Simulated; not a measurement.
YCo₅

Input file:

```
crystal:
  lattice:
    - [4.9420010628, 0.0, 0.0]
    - [-2.4710005314, 4.2798984659, 0.0]
    - [0.0, 0.0, 3.976]
  atoms:
    - { symbol: "Y", position: [0.0, 0.0, 0.0], spin: -0.18 }
    - { symbol: Co, position: [0.3333333333, 0.6666666667, 0.0], spin: 1.65 }
    - { symbol: Co, position: [0.6666666667, 0.3333333333, 0.0], spin: 1.65 }
    - { symbol: Co, position: [0.5, 0.0, 0.5], spin: 1.68 }
    - { symbol: Co, position: [0.5, 0.5, 0.5], spin: 1.68 }
    - { symbol: Co, position: [0.0, 0.5, 0.5], spin: 1.68 }
basis:
  ecutwfc: 420
kpoints:
  mp_grid: { grid: [12, 12, 10] }
hamiltonian:
  xc: pbesol
scf:
  occupations: { method: gaussian, width: 0.1 }
output:
  forces: true
  stress: true
  eigenvalues: true
  populations: true
  write_density: true
  write_potential: true
  elf: true
  volumetric_format: npy
magnetization:
  spin_polarized: true
```

Run with:

```sh
dft run input.yaml --threads 1 --pin off --max-ram 2560MiB --backend cpu --events-out ev --progress --plain --runs-dir out
```

Below, planes, directions and counts refer to the conventional cell (a = 4.94 Å, b = 4.94 Å, c = 3.98 Å, α = 90.00°, β = 90.00°, γ = 120.00°).

Space group P6/mmm; computed pressure about −9 GPa in this cell; spin-polarised.

These are results of an electronic-structure code, DFT PBEsol, scalar-relativistic, plane waves, PAW, not measurements.

### What will maps of the valence pseudo-density, electron localisation function and spin density show?

Co–Co (2.45 Å): ρ at the midpoint is about 0.37 e/Å³; the ELF is about 0.30 at the midpoint: no localised pair shows between them.
Y–Co (2.85 Å): ρ is about 0.2 e/Å³ halfway; the ELF is about 0.15 at the midpoint: no shared electron pair shows on this line.
The spin density sits on Co: +1.6 μB (×5) in one cell of 6 atoms, with smaller moments on other sites: Y (up to −0.18 μB): parallel moments (a ferromagnetic arrangement) in this solution. The cell of the calculation (6 atoms) carries 7.2 μB of net spin moment.

### Does the calculation give a band gap?

It has no gap at the Fermi level at this level of theory.

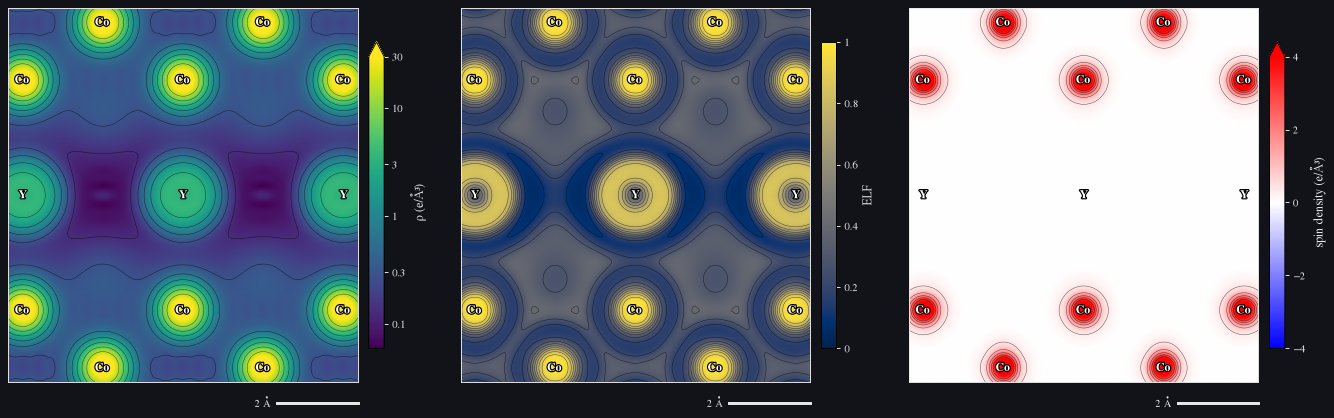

Computed valence pseudo-density, electron localisation function and spin density on the (110) plane of the conventional cell, in this order. 
